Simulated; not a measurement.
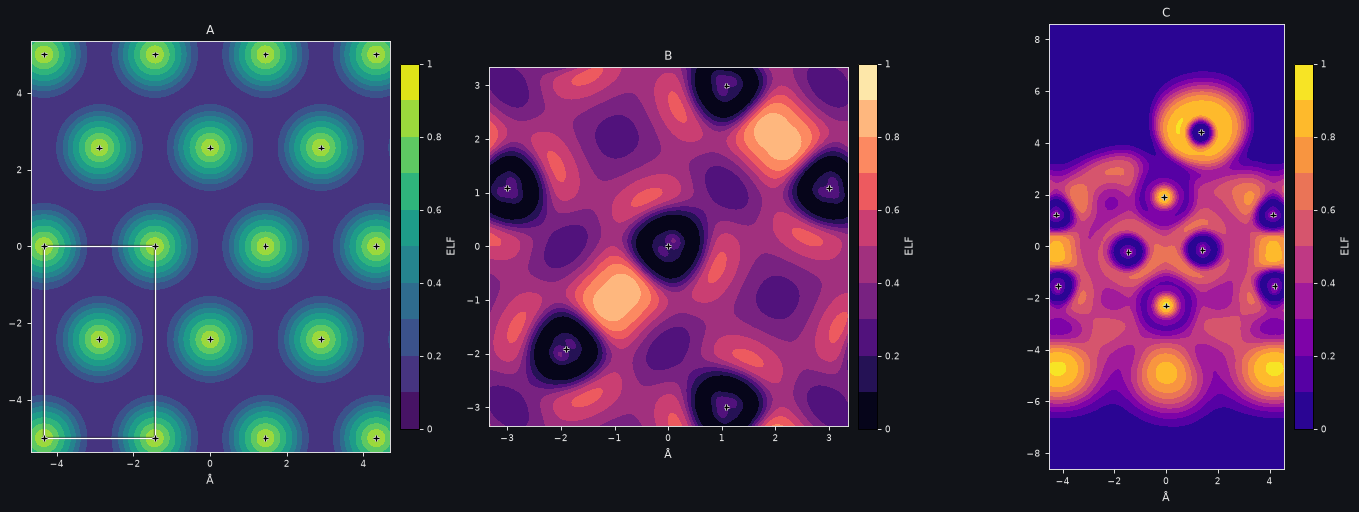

The electron localisation function of 3 systems, each on a plane through atoms (crosses mark nuclei in the plane).

Theory: DFT PBEsol, scalar-relativistic, plane waves, PAW.

System 1: Al₂Cu, the (001) plane of the conventional cell. Space group I4/mcm; computed without spin polarisation.

```
CELL_PARAMETERS angstrom
5.99310 0.00000 0.00000
0.00000 5.99310 0.00000
0.00000 0.00000 4.82785
ATOMIC_POSITIONS crystal
Al 0.15932 0.65932 0.00000
Al 0.65932 0.15932 0.50000
Al 0.34068 0.15932 0.00000
Al 0.84068 0.65932 0.50000
Al 0.84068 0.34068 0.00000
Al 0.34068 0.84068 0.50000
Al 0.15932 0.34068 0.50000
Al 0.65932 0.84068 0.00000
Cu 0.00000 0.00000 0.25000
Cu 0.50000 0.50000 0.75000
Cu 0.00000 0.00000 0.75000
Cu 0.50000 0.50000 0.25000
```

System 2: Al₈Cu₄Br (slab), the (110) plane of the calculation cell, a cut from vacuum to vacuum. Computed without spin polarisation.

```
CELL_PARAMETERS angstrom
4.82785 0.00000 0.00000
-2.41392 4.23776 0.00000
0.00000 0.00000 26.12520
ATOMIC_POSITIONS crystal
Al 0.40932 0.81864 0.32536
Al 0.09068 0.18136 0.32536
Al 0.75000 0.50000 0.37704
Cu 0.75000 0.00000 0.40646
Cu 0.25000 0.00000 0.40646
Al 0.25000 0.50000 0.43588
Al 0.91475 0.82949 0.48911
Al 0.59703 0.19407 0.48594
Al 0.26374 0.52747 0.54121
Cu 0.26649 0.03025 0.56722
Cu 0.76376 0.03025 0.56722
Al 0.76056 0.52112 0.58992
Br 0.92969 0.85938 0.66301
```

System 3: Ag, the (101) plane of the conventional cell. Space group P4/nmm; not relaxed (largest force 0.5 eV/Å); computed pressure about −2 GPa in this cell.

Match each panel to its system.

Answer. Panel A is system 3, Ag: the plane holds Ag. Ag–Ag (2.83 Å): the ELF is about 0.15 at the midpoint (no shared electron pair shows on this line). Panel B is system 1, Al₂Cu: the plane holds Al. Al–Al (2.70 Å): the ELF peaks at about 0.85 between the atoms. Panel C is system 2, Al₈Cu₄Br: the plane holds Cu, Al and Br. Cu–Br (2.87 Å): the ELF is about 0.25 at the midpoint and 0.10 at its lowest between the atoms.

Wall times: PBEsol single point (2 atoms), 5.9 s on 2 threads of Arm Neoverse V2; PBEsol cell relaxation (6 atoms), 95 s on one thread of AMD EPYC 7R43 (Zen 3); PBEsol relaxation (13 atoms), 5 min on 2 threads of Arm Neoverse V1. Launch command of the longest: `dft run input.yaml --threads 2 --pin off --max-ram 5120MiB --backend cpu --events-out ev --progress --plain --runs-dir out`. This isn't a like-for-like benchmark. The hosts were shared with other jobs. The program was a development build.
